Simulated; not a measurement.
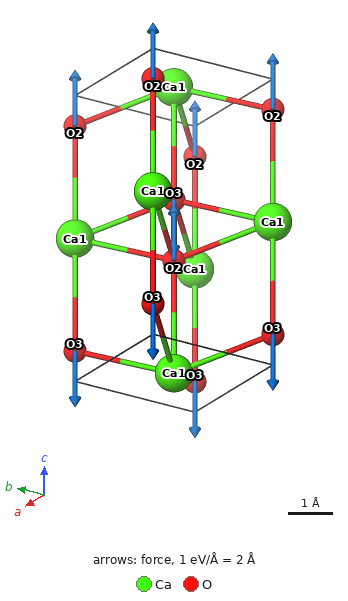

Starting geometry of solid CaO₂ (built on the database structure type) with the computed forces as blue arrows. A ball-and-stick model of the conventional cell (2 times the calculation's cell), seen from a free direction. Lengths and directions refer to the drawn axes.

Level of theory: DFT, LDA, plane waves, PAW. Settings: plane-wave cutoff 420 eV; k-point mesh 10 × 10 × 10; occupations fermi dirac; smearing width 0.02 eV; no spin polarisation; cell and atoms relaxed; force threshold 0.005 eV/Å.

**Is this structure relaxed? If not, where do the atoms go?**

It isn't relaxed: the largest force vector, on O atoms, is 0.71 eV/Å. Measured relative to the changing cell, the final displacements run against the starting forces (cosine between the two patterns −1.00). The largest moves relative to the cell, 0.046 Å, are those of O2 and O3. O3 goes along +c. Ca stays in place. The volume changes by −12.7 %, with a = b 3.280 → 3.216 Å (−1.9 %), c 7.136 → 6.477 Å (−9.2 %). Among the contacts that change: Ca1–O2 2.811 → 2.506 Å, Ca1–Ca1 3.280 → 3.216 Å, Ca1–O2 (another image) 2.440 → 2.389 Å, O2–O3 1.514 → 1.466 Å. The space group stays I4/mmm (No. 139). Over 8 accepted moves (11 points after the start) the energy falls by 47.3 meV per atom. Largest force component: 0.71 eV/Å at the start, under 0.0001 eV/Å at the end. The pressure goes from −9.29 to 0.00 GPa. At 3 points the geometry stayed and the basis and grid were re-selected for the new cell (energy shift of 4.3 meV per atom at most each time).

Timing: the LDA relaxation behind this (3 atoms in its input) needed 14 s (wall time) on 2 threads of Arm Neoverse V2, with a peak memory of 0.34 GiB. Launch command: `dft run input.yaml --threads 2 --pin off --max-ram 2211MiB --backend cpu --events-out ev --progress --plain --runs-dir out`. The host was shared, and the program was a development build.
